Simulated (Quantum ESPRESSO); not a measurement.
# ZrTiN2 (P4/mmm) in Quantum ESPRESSO: reference runs

How does ZrTiN2 come out in PBE? The cell is run as given and disturbed.

Program: Quantum ESPRESSO 7.5. These are calculated values, not measurements. Logs are shortened: lines on timing, memory, paths and dates and some standing lists are left out, and cuts for length are marked.

**1. The structure**

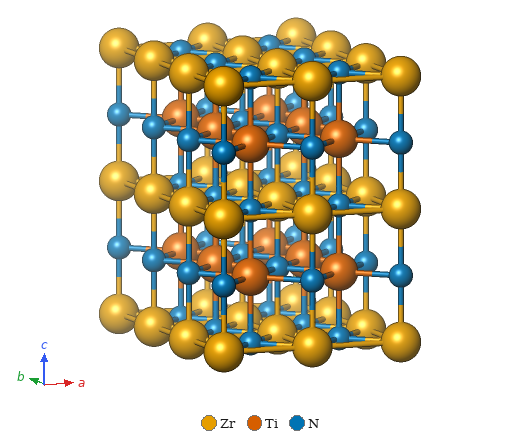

The structure, seen slightly off an axis (zirconium amber, titanium orange, nitrogen blue).

The cell comes from a database or a generator and needn't be the stable form of this composition.

**2. Single point, PBE**

pw.in reads:

```
&CONTROL
  calculation = 'scf'
  prefix = 'pwscf'
  outdir = './tmp'
  pseudo_dir = './pseudo'
  tprnfor = .true.
  tstress = .true.
  disk_io = 'nowf'
/
&SYSTEM
  ibrav = 0
  nat = 4
  ntyp = 3
  ecutwfc = 60
  ecutrho = 480
  nbnd = 25
  occupations = 'smearing'
  smearing = 'fd'
  degauss = 0.00367493
/
&ELECTRONS
  conv_thr = 8d-10
  electron_maxstep = 120
  mixing_beta = 0.5
/
ATOMIC_SPECIES
Zr    91.2240 Zr_pbe_v1.uspp.F.UPF
Ti    47.8670 ti_pbe_v1.4.uspp.F.UPF
N     14.0070 N.pbe-n-radius_5.UPF
CELL_PARAMETERS angstrom
   3.1587430000    0.0000000000    0.0000000000
   0.0000000000    3.1587430000    0.0000000000
   0.0000000000    0.0000000000    4.4596630000
ATOMIC_POSITIONS crystal
Zr     0.0000000000    0.0000000000    0.0000000000
Ti     0.5000000000    0.5000000000    0.5000000000
N      0.5000000000    0.5000000000    0.0000000000
N      0.0000000000    0.0000000000    0.5000000000
K_POINTS automatic
8 8 6 0 0 0
```

Potentials or basis: SSSP 1.3 efficiency PBE.

On the command line:

```console
OMP_NUM_THREADS=1 pw.x -in pw.in > pw.out
```

pw.out:

```text
This program is part of the open-source Quantum ESPRESSO suite
     for quantum simulation of materials; please cite
[... 9 lines left out ...]
     --------------------
     sticks:   dense  smooth     PW     G-vecs:    dense   smooth      PW
     Sum        1361     673    213                53211    18801    3227

     Using Slab Decomposition

     bravais-lattice index     =            0
     lattice parameter (alat)  =       5.9692  a.u.
     unit-cell volume          =     300.2806 (a.u.)^3
     number of atoms/cell      =            4
     number of atomic types    =            3
     number of electrons       =        34.00
     number of Kohn-Sham states=           25
     kinetic-energy cutoff     =      60.0000  Ry
     charge density cutoff     =     480.0000  Ry
     scf convergence threshold =      8.0E-10
     mixing beta               =       0.5000
     number of iterations used =            8  plain     mixing
     Exchange-correlation= PBE
                           (   1   4   3   4   0   0   0)

     celldm(1)=   5.969159  celldm(2)=   0.000000  celldm(3)=   0.000000
     celldm(4)=   0.000000  celldm(5)=   0.000000  celldm(6)=   0.000000

     crystal axes: (cart. coord. in units of alat)
               a(1) = (   1.000000   0.000000   0.000000 )
               a(2) = (   0.000000   1.000000   0.000000 )
               a(3) = (   0.000000   0.000000   1.411847 )

     reciprocal axes: (cart. coord. in units 2 pi/alat)
               b(1) = (  1.000000  0.000000  0.000000 )
               b(2) = (  0.000000  1.000000  0.000000 )
               b(3) = (  0.000000  0.000000  0.708292 )

     PseudoPot. # 1 for Zr read from file:
     Zr_pbe_v1.uspp.F.UPF
     Pseudo is Ultrasoft + core correction, Zval = 12.0
     Generated by new atomic code, or converted to UPF format
     Using radial grid of  887 points,  6 beta functions with:
                l(1) =   0
                l(2) =   0
                l(3) =   1
                l(4) =   1
                l(5) =   2
                l(6) =   2
     Q(r) pseudized with  6 coefficients,  rinner =    1.200   1.200   1.200
                                                       1.200   1.200

     PseudoPot. # 2 for Ti read from file:
     ti_pbe_v1.4.uspp.F.UPF
     Pseudo is Ultrasoft + core correction, Zval = 12.0
     Generated by new atomic code, or converted to UPF format
     Using radial grid of  851 points,  6 beta functions with:
                l(1) =   0
                l(2) =   0
                l(3) =   1
                l(4) =   1
                l(5) =   2
                l(6) =   2
     Q(r) pseudized with  6 coefficients,  rinner =    1.000   1.000   1.000
                                                       1.000   1.000

     PseudoPot. # 3 for N  read from file:
     N.pbe-n-radius_5.UPF
     Pseudo is Ultrasoft + core correction, Zval =  5.0
     Generated using "atomic" code by A. Dal Corso  v.5.1
     Using radial grid of 1085 points,  4 beta functions with:
                l(1) =   0
                l(2) =   0
                l(3) =   1
                l(4) =   1
     Q(r) pseudized with 0 coefficients

     atomic species   valence    mass     pseudopotential
     Zr               12.00    91.22400     Zr( 1.00)
     Ti               12.00    47.86700     Ti( 1.00)
     N                 5.00    14.00700     N ( 1.00)

     16 Sym. Ops., with inversion, found

   Cartesian axes

     site n.     atom                  positions (alat units)
         1        Zr     tau(   1) = (   0.0000000   0.0000000   0.0000000  )
         2        Ti     tau(   2) = (   0.5000000   0.5000000   0.7059237  )
         3        N      tau(   3) = (   0.5000000   0.5000000   0.0000000  )
         4        N      tau(   4) = (   0.0000000   0.0000000   0.7059237  )

     number of k points=    60  Fermi-Dirac smearing, width (Ry)=  0.0037
                       cart. coord. in units 2pi/alat
        k(    1) = (   0.0000000   0.0000000   0.0000000), wk =   0.0052083
        k(    2) = (   0.0000000   0.0000000   0.1180486), wk =   0.0104167
        k(    3) = (   0.0000000   0.0000000   0.2360973), wk =   0.0104167
        k(    4) = (   0.0000000   0.0000000  -0.3541459), wk =   0.0052083
        k(    5) = (   0.0000000   0.1250000   0.0000000), wk =   0.0208333
        k(    6) = (   0.0000000   0.1250000   0.1180486), wk =   0.0416667
[... 52 lines left out ...]
        k(   59) = (  -0.5000000  -0.5000000   0.2360973), wk =   0.0104167
        k(   60) = (  -0.5000000  -0.5000000  -0.3541459), wk =   0.0052083

     Dense  grid:    53211 G-vectors     FFT dimensions: (  45,  45,  60)

     Smooth grid:    18801 G-vectors     FFT dimensions: (  30,  30,  45)

     Check: negative core charge=   -0.000005

     Initial potential from superposition of free atoms

     starting charge      32.9978, renormalised to      34.0000

     negative rho (up, down):  6.309E-02 0.000E+00
     Starting wfcs are   31 randomized atomic wfcs

     Self-consistent Calculation

     iteration #  1     ecut=    60.00 Ry     beta= 0.50
     Davidson diagonalization with overlap
     ethr =  1.00E-02,  avg # of iterations =  2.4

     negative rho (up, down):  6.274E-02 0.000E+00

     total energy              =    -258.86693556 Ry
     estimated scf accuracy    <       1.05722959 Ry

     iteration #  2     ecut=    60.00 Ry     beta= 0.50
     Davidson diagonalization with overlap
     ethr =  3.11E-03,  avg # of iterations =  3.6
[... 87 lines left out ...]
     iteration # 12     ecut=    60.00 Ry     beta= 0.50
     Davidson diagonalization with overlap
     ethr =  3.94E-12,  avg # of iterations =  4.2

     negative rho (up, down):  6.381E-02 0.000E+00

     End of self-consistent calculation

          k = 0.0000 0.0000 0.0000 (  2397 PWs)   bands (ev):

   -41.0420 -32.4071 -17.3227 -17.2252 -17.2252 -10.6092 -10.2695 -10.2695
     0.4838   1.3602  11.8674  13.7777  13.7945  13.7945  14.5771  14.5771
    14.6347  16.4069  16.4069  16.4440  17.5616  17.7132  19.9314  20.3260
    20.3260

          k = 0.0000 0.0000 0.1180 (  2393 PWs)   bands (ev):

   -41.0419 -32.4072 -17.3225 -17.2248 -17.2248 -10.6380 -10.2699 -10.2699
     0.6461   1.4470  11.5542  13.5131  13.7423  13.7423  13.9097  14.2805
    14.2805  16.2077  16.9007  16.9007  17.5980  18.4390  19.8739  20.3645
    20.3645
[... 113 lines left out ...]
          k = 0.0000-0.5000 0.2361 (  2358 PWs)   bands (ev):

   -41.0252 -32.3407 -17.4298 -17.3100 -17.1983 -11.0879 -10.5894 -10.1578
     2.4637   2.7179   9.3068   9.6935  11.2061  11.5578  11.8721  11.9348
    18.0199  18.2165  18.2965  19.6312  20.0259  20.4083  21.0600  21.5912
    22.3530

          k = 0.0000-0.5000-0.3541 (  2340 PWs)   bands (ev):

   -41.0251 -32.3404 -17.4321 -17.3149 -17.1982 -11.0794 -10.6024 -10.1570
     2.6865   2.8037   9.0180   9.4975  11.1567  11.2070  11.8429  11.8558
    18.2059  18.3276  18.5063  20.2737  20.4505  20.4719  21.5376  21.6970
    21.8007

          k = 0.1250 0.1250 0.0000 (  2371 PWs)   bands (ev):

   -41.0371 -32.3881 -17.3149 -17.2524 -17.2485 -10.5916 -10.4082 -10.3589
     0.8529   1.6109  11.8019  12.4392  12.5550  12.8371  14.0641  14.1553
    15.6995  15.9309  17.3239  17.4697  17.8106  18.7420  19.9629  20.2048
    20.8177
[... 92 lines left out ...]
          k = 0.1250-0.5000 0.2361 (  2356 PWs)   bands (ev):

   -41.0228 -32.3315 -17.4228 -17.3064 -17.2255 -11.0561 -10.5816 -10.2664
     2.4227   2.4850   9.5182  10.0499  11.4499  11.6504  11.9240  11.9909
    17.5954  17.8061  18.3829  19.6362  19.7529  20.5748  20.8321  21.1929
    23.4252

          k = 0.1250-0.5000-0.3541 (  2368 PWs)   bands (ev):

   -41.0228 -32.3312 -17.4246 -17.3110 -17.2252 -11.0490 -10.5956 -10.2661
     2.5685   2.6427   9.2369   9.8394  11.3459  11.4076  11.7911  11.9227
    17.9714  18.3313  18.3892  19.3678  20.1412  20.6134  21.3064  21.3279
    22.7265

          k = 0.2500 0.2500 0.0000 (  2360 PWs)   bands (ev):

   -41.0255 -32.3424 -17.3124 -17.3047 -17.2976 -10.6619 -10.5697 -10.5461
     1.4318   1.8925  10.9622  11.7529  11.8400  11.9832  13.6925  13.8188
    14.9497  17.6286  17.6969  18.1224  19.3041  19.5115  19.5215  20.0553
    21.3647
[... 64 lines left out ...]
          k = 0.2500-0.5000 0.2361 (  2352 PWs)   bands (ev):

   -41.0172 -32.3091 -17.4058 -17.2978 -17.2905 -10.9774 -10.5628 -10.5202
     1.9660   2.3237  10.1031  10.9152  11.6845  11.9219  12.1344  12.3056
    16.9217  17.0489  18.5481  19.1948  19.6361  20.3527  20.4461  21.0715
    23.2613

          k = 0.2500-0.5000-0.3541 (  2352 PWs)   bands (ev):

   -41.0172 -32.3089 -17.4066 -17.3014 -17.2901 -10.9738 -10.5791 -10.5209
     2.0459   2.5379   9.8400  10.6472  11.6245  11.7552  11.9546  12.0702
    17.5980  17.9099  18.5341  18.5942  19.3808  20.5217  20.7905  21.0819
    23.1630

          k = 0.3750 0.3750 0.0000 (  2362 PWs)   bands (ev):

   -41.0140 -32.2968 -17.3647 -17.3609 -17.2825 -10.8181 -10.7740 -10.4964
     1.4026   1.6927  11.2751  11.8254  12.3781  12.6431  13.7730  13.8626
    14.1384  15.7255  18.3949  18.6277  19.4334  19.9257  19.9806  21.2363
    21.5803
[... 36 lines left out ...]
          k = 0.3750-0.5000 0.2361 (  2354 PWs)   bands (ev):

   -41.0115 -32.2867 -17.3887 -17.3551 -17.2888 -10.8961 -10.7637 -10.5435
     1.4933   2.2249  10.9001  11.5142  11.8488  12.1576  12.5522  12.6040
    16.5027  16.5433  18.7060  19.0031  19.3380  19.7051  19.8604  21.7055
    22.7067

          k = 0.3750-0.5000-0.3541 (  2360 PWs)   bands (ev):

   -41.0115 -32.2864 -17.3884 -17.3544 -17.2919 -10.8962 -10.7650 -10.5625
     1.5714   2.4340  10.6712  11.3832  11.4448  12.0192  12.3206  12.4246
    17.4210  17.5265  18.4056  18.6037  18.8356  19.6524  20.2078  21.7112
    22.6859

          k =-0.5000-0.5000 0.0000 (  2324 PWs)   bands (ev):

   -41.0093 -32.2780 -17.3842 -17.3842 -17.2769 -10.8567 -10.8567 -10.4746
     1.0882   1.6321  11.8144  11.8144  13.3186  13.8385  13.8385  13.9006
    13.9006  14.2644  18.3780  18.7639  18.9194  19.9584  19.9584  21.5742
    22.4258

          k =-0.5000-0.5000 0.1180 (  2340 PWs)   bands (ev):

   -41.0093 -32.2778 -17.3833 -17.3833 -17.2796 -10.8584 -10.8584 -10.4951
     1.1594   1.8063  11.7038  11.7038  12.8192  13.0802  13.0802  13.4969
    15.0448  15.0448  18.7648  18.8603  19.0267  19.7944  19.7944  22.0469
    22.2474

          k =-0.5000-0.5000 0.2361 (  2364 PWs)   bands (ev):

   -41.0092 -32.2773 -17.3817 -17.3817 -17.2852 -10.8617 -10.8617 -10.5356
     1.3080   2.1840  11.4773  11.4773  12.0016  12.2313  12.7006  12.7006
    16.4208  16.4208  18.7664  19.1254  19.2231  19.2231  19.6112  22.0523
    22.4295

          k =-0.5000-0.5000-0.3541 (  2352 PWs)   bands (ev):

   -41.0092 -32.2771 -17.3808 -17.3808 -17.2880 -10.8633 -10.8633 -10.5556
     1.3857   2.3912  11.3674  11.3674  11.6463  11.6658  12.5964  12.5964
    17.4022  17.4022  18.5417  18.5417  18.7673  19.1544  19.9217  22.0550
    22.3874

     the Fermi energy is    16.8730 ev

!    total energy              =    -259.27636543 Ry
     estimated scf accuracy    <          2.8E-10 Ry
     smearing contrib. (-TS)   =      -0.00158537 Ry
     internal energy E=F+TS    =    -259.27478006 Ry

     The total energy is F=E-TS. E is the sum of the following terms:
     one-electron contribution =     -35.18934300 Ry
     hartree contribution      =      37.54448662 Ry
     xc contribution           =     -46.95319180 Ry
     ewald contribution        =    -214.67673188 Ry

     convergence has been achieved in  12 iterations

     negative rho (up, down):  6.381E-02 0.000E+00

     Forces acting on atoms (cartesian axes, Ry/au):

     atom    1 type  1   force =     0.00000000    0.00000000    0.00000000
     atom    2 type  2   force =     0.00000000    0.00000000    0.00000000
     atom    3 type  3   force =     0.00000000    0.00000000    0.00000000
     atom    4 type  3   force =     0.00000000    0.00000000    0.00000000

     Total force =     0.000000     Total SCF correction =     0.000000

     Computing stress (Cartesian axis) and pressure

     negative rho (up, down):  6.381E-02 0.000E+00
          total   stress  (Ry/bohr**3)                   (kbar)     P=      -30.74
  -0.00022196   0.00000000   0.00000000          -32.65        0.00        0.00
   0.00000000  -0.00022196   0.00000000            0.00      -32.65        0.00
   0.00000000   0.00000000  -0.00018295            0.00        0.00      -26.91

=------------------------------------------------------------------------------=
   JOB DONE.
=------------------------------------------------------------------------------=
```

It took 62 s on 1 thread of Arm Neoverse V2, shared host; peak memory 0.28 GiB.

Results:

- Free energy: -3527.6347 eV
- Pressure: -3.1 GPa
- Band gap on the k mesh: none (metal or under the smearing width)

Stress tensor (GPa, compression positive):
```
-3.27  0.00  0.00
 0.00 -3.27  0.00
 0.00  0.00 -2.69
```

Levels at points of the mesh, in eV from the Fermi level:
```
              k point  band 14  band 15  band 16  band 17  band 18  band 19  band 20  band 21
   (0.00, 0.00, 0.00)    -3.08    -2.30    -2.30    -2.24    -0.47    -0.47    -0.43     0.69
  (0.00, 0.00, -0.50)    -3.28    -3.13    -3.13    -2.18    -1.74     0.85     1.33     1.33
  (0.00, -0.50, 0.00)    -5.29    -4.68    -4.04     0.62     1.11     1.34     2.16     2.36
 (0.00, -0.50, -0.50)    -5.67    -5.03    -5.02     1.33     1.45     1.63     3.40     3.58
 (-0.50, -0.50, 0.00)    -3.03    -3.03    -2.97    -2.97    -2.61     1.51     1.89     2.05
(-0.50, -0.50, -0.50)    -5.21    -4.28    -4.28     0.53     0.53     1.67     1.67     1.89
```

**3. Single point, PBE (atoms moved at random, drawn with an rms of 0.05 Å)**

Edit pw.in of step 2 so:

```diff
@@ -34,6 +34,6 @@
 ATOMIC_POSITIONS crystal
-Zr     0.0000000000    0.0000000000    0.0000000000
-Ti     0.5000000000    0.5000000000    0.5000000000
-N      0.5000000000    0.5000000000    0.0000000000
-N      0.0000000000    0.0000000000    0.5000000000
+Zr    -0.0058460000    0.0037690000    0.0092090000
+Ti     0.5014910000    0.4970720000    0.4990840000
+N      0.5068520000    0.5023060000   -0.0052260000
+N      0.0150660000   -0.0061140000    0.5139300000
 K_POINTS automatic
```

Potentials or basis: SSSP 1.3 efficiency PBE.

On the command line:

```console
OMP_NUM_THREADS=1 pw.x -in pw.in > pw.out
```

Wall time 2.9 min (1 thread of Arm Neoverse V2, shared host); peak memory 0.4 GiB.

Results (log left out):

| Property | Result |
| --- | --- |
| Free energy | -3527.5885 eV |
| Pressure | -2.8 GPa |
| Largest force | 0.693 eV/Å |
| Band gap on the k mesh | none (metal or under the smearing width) |

Forces in eV/Å, atoms in the order of the input:
```
Zr   0.644 -0.178 -0.185
Ti   0.094  0.054  0.317
N   -0.425 -0.013  0.392
N   -0.313  0.137 -0.523
```

Stress tensor (GPa, compression positive):
```
-3.15 -0.08  0.08
-0.08 -3.09 -0.02
 0.08 -0.02 -2.24
```

Levels at points of the mesh, in eV from the Fermi level:
```
              k point  band 13  band 14  band 15  band 16  band 17  band 18  band 19  band 20  band 21  band 22
   (0.00, 0.00, 0.00)    -3.09    -2.78    -2.32    -2.30    -2.26    -0.44    -0.40    -0.38     0.72     0.88
  (0.00, 0.00, -0.50)    -3.38    -3.36    -3.10    -3.04    -2.10    -1.69     0.85     1.30     1.31     2.41
  (0.00, -0.50, 0.00)    -5.48    -5.28    -4.66    -4.02     0.62     1.04     1.33     2.11     2.39     2.45
 (0.00, -0.50, -0.50)    -5.69    -5.64    -5.01    -4.99     1.34     1.45     1.63     3.39     3.54     3.54
 (-0.50, -0.50, 0.00)    -3.59    -3.19    -3.05    -2.93    -2.88    -2.44     1.52     1.90     2.07     3.11
(-0.50, -0.50, -0.50)    -5.21    -5.20    -4.23    -4.22     0.43     0.43     1.74     1.78     1.90     2.32
  (-0.50, 0.00, 0.00)    -5.49    -5.28    -4.66    -4.02     0.62     1.07     1.33     2.12     2.36     2.45
  (-0.50, 0.00, 0.50)    -5.70    -5.64    -5.01    -5.00     1.34     1.46     1.63     3.40     3.53     3.56
```
